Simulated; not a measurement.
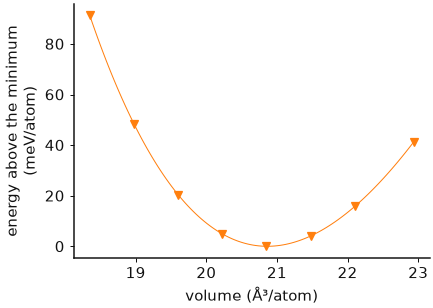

The figure shows the energy above the minimum against volume for GaP, space group P6_3mc (No. 186).

The given structure:
```cif
data_structure
_symmetry_space_group_name_H-M 'P 1'
_symmetry_Int_Tables_number 1
_cell_length_a 3.8811
_cell_length_b 3.8811
_cell_length_c 6.3937
_cell_angle_alpha 90.000
_cell_angle_beta 90.000
_cell_angle_gamma 120.000
_cell_volume 83.41
loop_
_atom_site_label
_atom_site_type_symbol
_atom_site_fract_x
_atom_site_fract_y
_atom_site_fract_z
_atom_site_occupancy
Ga1 Ga 0.66667 0.33333 0.49995 1
Ga2 Ga 0.33333 0.66667 0.99995 1
P1 P 0.66667 0.33333 0.87405 1
P2 P 0.33333 0.66667 0.37405 1
```

Computed with an electronic-structure code: third-order Birch-Murnaghan fit to density functional energies at scaled volumes of the given relaxed cell, shape and atoms relaxed at each volume (as far as symmetry leaves them free); energies count from the fitted minimum; plane waves with PAW datasets, Γ-centred k mesh. Level: PBE, no spin polarisation.

| setting | value |
| --- | --- |
| wave cutoff | 420 eV |
| k mesh | 9×9×4 |
| occupations | Gaussian |
| smearing width | 0.02 eV |

From this curve and the settings, what does the calculation give for the pressure and gap on the k mesh at the same points?

The pressure falls from 13.07 GPa at volume 18.349 Å³/atom to −5.83 GPa at 22.936 Å³/atom, and changes sign near 20.86 Å³/atom. The gap on the k mesh stays open and runs from 1.412 eV at volume 18.349 Å³/atom to 0.850 eV at 22.936 Å³/atom, with its largest value, 1.467 eV, at 18.975 Å³/atom.

```csv
volume (Å³/atom),pressure (GPa),gap on the k mesh (eV)
18.349,13.07,1.412
18.975,8.97,1.467
19.600,5.49,1.457
20.226,2.54,1.372
20.851,0.04,1.286
21.477,-2.08,1.212
22.102,-3.87,1.125
22.936,-5.83,0.850
```

Keep in mind: odd k mesh can miss points on the zone edge.

Wall-clock times with 4 atoms in the input, where recorded: PBE fixed-volume relaxation (7 runs), 15 to 22 s each; PBE cell relaxation, 29 s. They ran on one thread of Arm Neoverse V2. Launch command: `dft run input.yaml --threads 1 --pin off --max-ram 2560MiB --backend cpu --events-out ev --progress --plain --runs-dir out`. This isn't a like-for-like benchmark. The hosts were shared, so the times are rough. The program was a development build.
